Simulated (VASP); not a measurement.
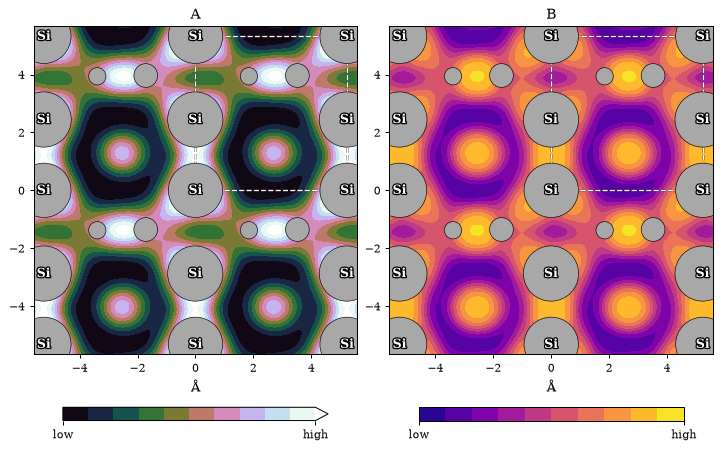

Si: 2 fields on the (110) plane of the conventional cell, with unlabelled colour scales. Grey discs cover the atomic cores.

Space group P1; a structure from a database of computed crystals, not necessarily the ambient phase; changed on purpose from its base cell (atoms moved at random by about 0.05 A); not relaxed (largest force 1.1 eV/Å); computed pressure about 5 GPa in this cell.

These are results of Kohn-Sham DFT of a periodic cell, PBE, VASP PAW PBE potentials, recommended in VASP 6.6.1, not measurements.

The panels show electron localisation function and valence pseudo-density in some order. Assign them.

Answer. Panel A: valence pseudo-density. Panel B: electron localisation function. From the grid: Si–Si (2.45 Å): the density is about 0.48 e/Å³ at the midpoint; the ELF peaks at about 0.90 between the atoms.

Timing: the PBE single point behind this (4 atoms in its input) needed 3.1 min of wall time on one MPI rank of Intel Xeon Platinum 8488C (Sapphire Rapids). Command: `mpirun -np 1 vasp_std > vasp.out`. The host was shared, so the time is rough.
